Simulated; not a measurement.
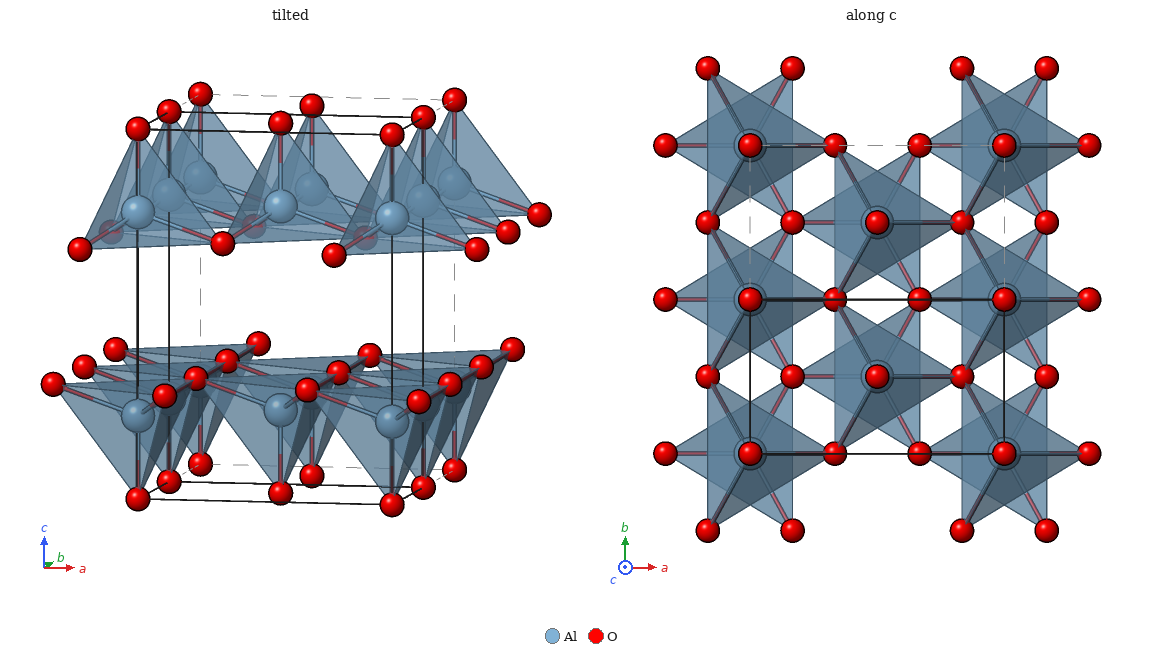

The image is a polyhedral drawing of a crystal, viewed slightly off an axis and along the c axis. The solid frame is a single conventional unit cell within a 1×2×1 block. Some neighbours outside the box are added.

Al2O3, space group C2/m (No. 12), a = 5.19 Å, b = 3.15 Å, c = 7.45 Å, α = 90.00°, β = 90.00°, γ = 90.00°.

Calculation details: DFT PBE+D3(BJ), scalar-relativistic, plane waves, PAW; E_cut = 420 eV, k-points about 0.21 Å⁻¹ apart, Gaussian smearing of 0.05 eV, no spin polarisation.

### What is the band gap, if any?

A semiconductor at this level, with a gap of 2.24 eV on the k-mesh (the true edges may lie between mesh points, so the gap can be somewhat smaller).

### How far is the cell from zero pressure?

The computed pressure is -6.5 GPa (stretched: it would shrink). The stress isn't hydrostatic: its largest component is 14.6 GPa in size.

The model was built from a structure listed in the Materials Project. The cell was then strained or its atoms displaced on purpose. It was run through an electronic-structure code as a DFT input.

At this level of theory the cell isn't at rest (stretched, at -7 GPa), so its distances can differ from those at equilibrium, the more so the softer the solid.

Time and hardware: the PBE+D3(BJ) single point behind this (5 atoms in its input) took 10 s on one thread of Arm Neoverse V2, with a peak memory of 0.4 GiB. Command: `dft run input.yaml --threads 1 --pin off --max-ram 2560MiB --backend cpu --events-out ev --progress --plain --runs-dir out`. The host was shared with other jobs. The program was a development build.
